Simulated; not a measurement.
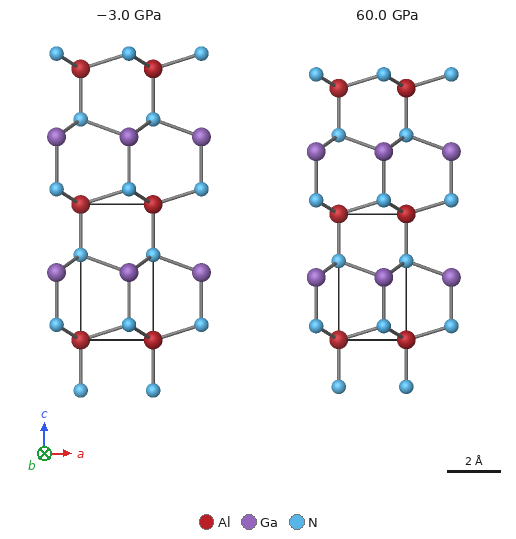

Crystalline AlGaN₂ (set up in P3m1), relaxed (cell and atoms) at several target pressures. The picture shows the first and the last member. The picture is a ball-and-stick view of the cell of the calculation, repeated 1 × 1 × 2 with one cell outlined, seen along the b axis.

Computed with an electronic-structure code: DFT r2SCAN, scalar-relativistic, plane waves, PAW. Settings: plane-wave cutoff 500 eV; k-point mesh 12 × 12 × 6; occupations gaussian; smearing width 0.02 eV; no spin polarisation; cell and atoms relaxed; force threshold 0.008 eV/Å.

```csv
pressure (GPa),volume (Å³/atom),a (Å),c (Å),band gap (eV)
−3.0,11.060,3.159,5.119,3.28
0.0,10.895,3.143,5.093,3.39
3.0,10.740,3.129,5.068,3.50
8.0,?,?,?,?
15.0,10.216,3.078,4.980,3.89
30.0,9.701,3.027,4.891,4.29
60.0,8.942,2.948,4.752,4.92
```

Fill in the missing row.

Murnaghan's form V = V₀(1 + B′P/B₀)^(−1/B′), with V₀ = 10.895 Å³ from the row at zero pressure, fits the other rows with B₀ = 207 GPa and B′ = 3.68 (largest miss 0.002 Å³). At 8.0 GPa it gives 10.895 × (1 + 3.68 × 8.0/207)^(−1/3.68) = 10.508 Å³ per atom. The calculation gives 10.504 Å³/atom (a = 3.106 Å, c = 5.029 Å). The estimate is 0.004 Å³/atom too high. For the gap a parabola through the rows 0.0, 3.0, 15.0 gives 3.67 eV, and the calculation 3.68 eV (semilocal gaps, lower than measured ones as a rule). From the first member to the last: Ga–N 1.972 → 1.836 Å, Al–N 1.913 → 1.780 Å, Ga–N 1.942 → 1.813 Å.

The whole series:

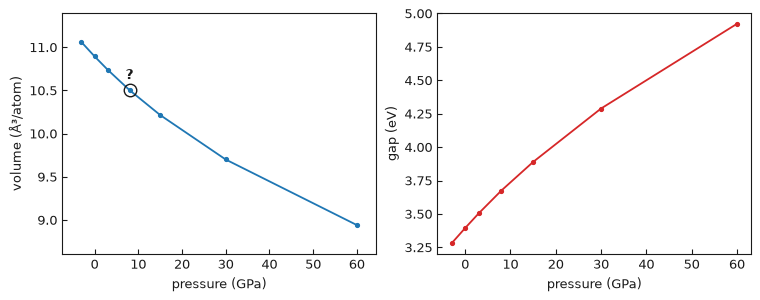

Whether another phase lies lower wasn't checked.

Run times: 7 of the runs behind this (inputs of 4 atoms) took 38 to 77 s of wall time each (median 61 s), on one thread of Arm Neoverse V1 or Intel Xeon Platinum 8488C (Sapphire Rapids). Among them: r2SCAN cell relaxation, 38 s. Launch command: `dft run input.yaml --threads 1 --pin off --max-ram 2560MiB --backend cpu --events-out ev --progress --plain --runs-dir out`. The hosts were shared with other jobs. The program was a development build.
